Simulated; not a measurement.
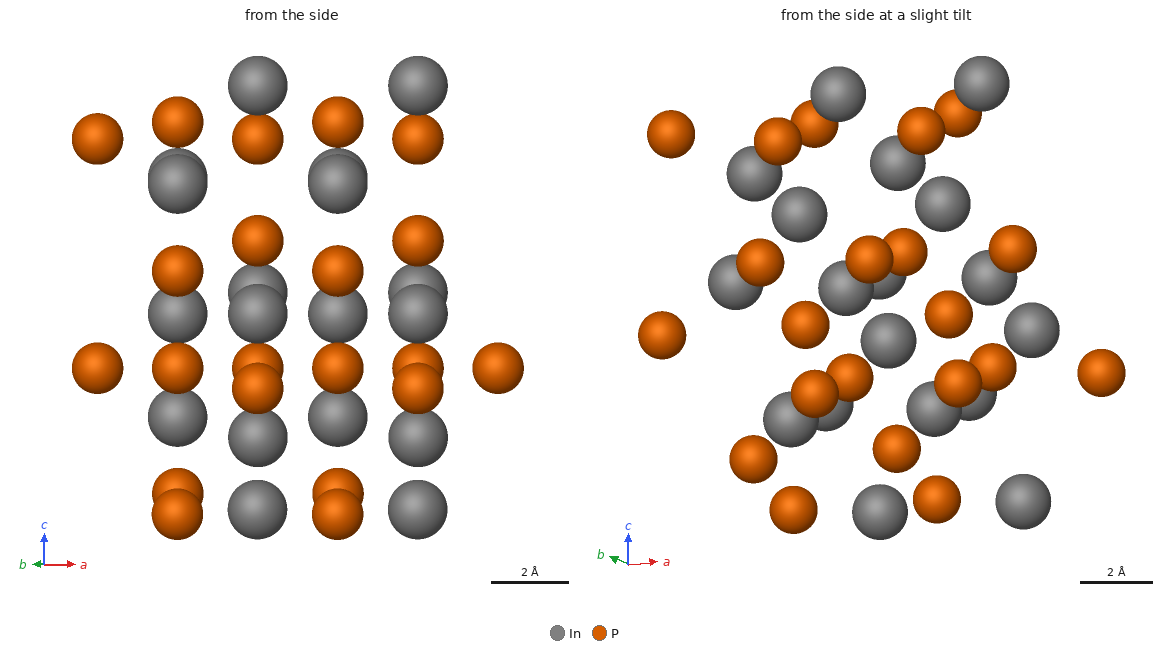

A spheres-only picture of a periodic slab, seen from the side and from the side at a slight tilt. The surface normal points up in side views; the vacuum is left out. 2×1 cells are drawn in the plane, with atoms at the edges repeated.

The cell holds 8 In, 8 P. The slab was cut from bulk InP (P6_3mc).

> Give the thickness from the bottom atom to the top atom.

About 11 Å from the lowest to the highest atom.

> What is the orientation of the surface?

(1 0 1).

All computed values are from DFT r2SCAN, scalar-relativistic, plane waves, PAW. Settings: plane-wave cutoff 500 eV, Brillouin-zone sampling on a 7×4×1 mesh, Gaussian smearing of 0.05 eV, no spin polarisation.

> How far does the vacuum level lie above the Fermi level on each side?

3.85 eV at the top and 5.41 eV at the bottom.

Origin of the cell: a structure based on an entry of the Materials Project, from which, or from its relaxed cell, a slab was cut. The atoms were relaxed in a fixed cell with the program, DFT r2SCAN, scalar-relativistic, plane waves, PAW.

The r2SCAN relaxation behind this (16 atoms in its input) took 44 min of wall time on 2 threads of Intel Xeon at 2.7 GHz, with a peak memory of 3.1 GiB. The command was `dft run input.yaml --threads 2 --pin off --max-ram 5120MiB --backend cpu --events-out ev --progress --plain --runs-dir out`. The host was shared with other jobs. The program was a development build.
